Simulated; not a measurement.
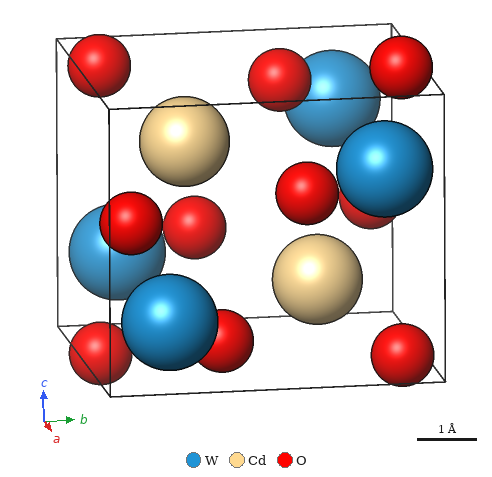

This spheres-only model is shown slightly off an axis. The wireframe shows the simulation cell.

```
CELL_PARAMETERS angstrom
5.00561 0.00000 0.00000
0.00000 5.83246 0.00000
-0.13382 0.00000 5.04624
ATOMIC_POSITIONS crystal
W 0.00000 0.17847 0.25000
W 0.00000 0.82153 0.75000
Cd 0.50000 0.30270 0.75000
Cd 0.50000 0.69730 0.25000
O 0.24200 0.37200 0.38400
O 0.75800 0.37200 0.11600
O 0.75800 0.62800 0.61600
O 0.24200 0.62800 0.88400
O 0.20200 0.09600 0.95100
O 0.79800 0.09600 0.54900
O 0.79800 0.90400 0.04900
O 0.20200 0.90400 0.45100
```

The calculation used DFT, PAW plane waves, PBE, with a kinetic-energy cutoff of 420 eV, a 5×5×5 sampling of the Brillouin zone, Fermi-Dirac smearing of 0.1 eV, no spin polarisation. The pressure of the cell is 10 GPa.

**List the Bader charges.**

Cd +1.38 e; W +2.99 e; O -1.15 to -1.04 e.

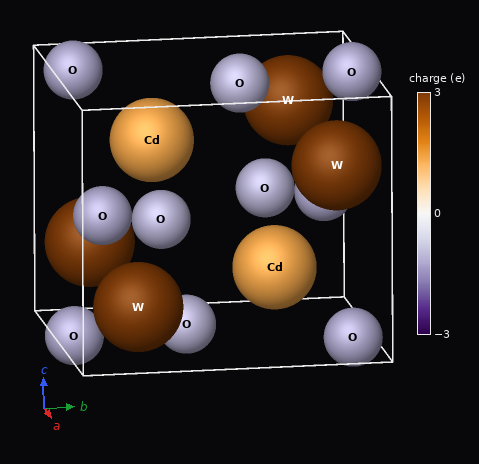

The atoms coloured by those charges.

Where the cell comes from: a structure as deposited in the Crystallography Open Database, scaled to 98.6 % of the listed volume. No relaxation was applied. An electronic-structure calculation with the program was run on it.

At this level of theory the cell isn't at rest (compressed, at 10 GPa), so its distances can differ from those at equilibrium, the more so the softer the solid.

The run behind this (12 atoms in its input) took 1.8 min (wall time) on one thread (processor not recorded). The program was a development build.
